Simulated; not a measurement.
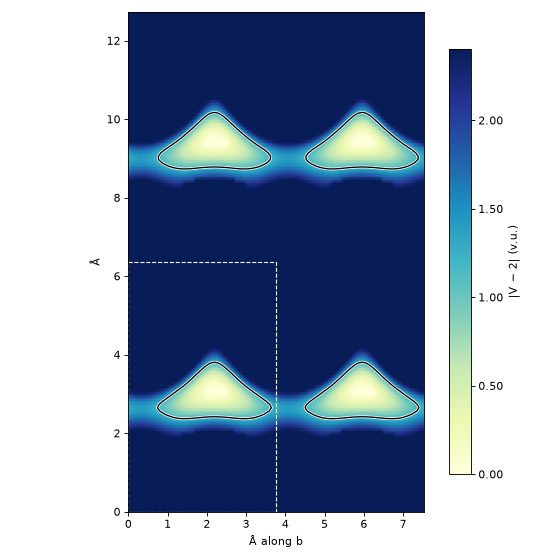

Bond-valence mismatch |V − 2| for Mg2+ in SnSeS (P3m1) on the section x = 0.167 (parallel to b and c; the dashed line is one cell); the black line is the 1.2 v.u. contour, and values above the scale's top are cut off.

At each point the valence sum V of a Mg2+ ion is computed from the anions within 5 Å (s = exp((R0 − d)/b), R0 fitted to published crystal structures with b = 0.37 Å; R0: Mg2+–S 2.186 Å, Mg2+–Se 2.317 Å). Points too close to the other cations are excluded (2.1 Å from Sn). Mg2+ is a guest here, not part of the formula. This is an empirical screen for pathways, not an energy calculation.

The cell is taken from the input geometry of an electronic-structure calculation (not necessarily at equilibrium).

```xyz
3
Lattice="3.7602 0.0000 0.0000 -1.8801 3.2564 0.0000 0.0000 0.0000 6.3640" Properties=species:S:1:pos:R:3 pbc="T T T"
Sn    0.0000    2.1710    0.0487
Se    0.0000    0.0000    4.8221
S     1.8801    1.0855    1.4933
```

**In the whole crystal, how are the regions below 1.2 v.u. connected?**

The regions form a two-dimensional network in layers parallel to (001).

**At which mismatch do paths open?**

From a mismatch of about 1.00 v.u. the regions form a two-dimensional network in layers parallel to (001). No third dimension opens below 1.4 v.u. These are grid estimates, good to about 0.1 v.u.

The PBEsol single point behind this (3 atoms in its input) took 9.4 s of wall time on one thread (processor not recorded). The program was a development build.
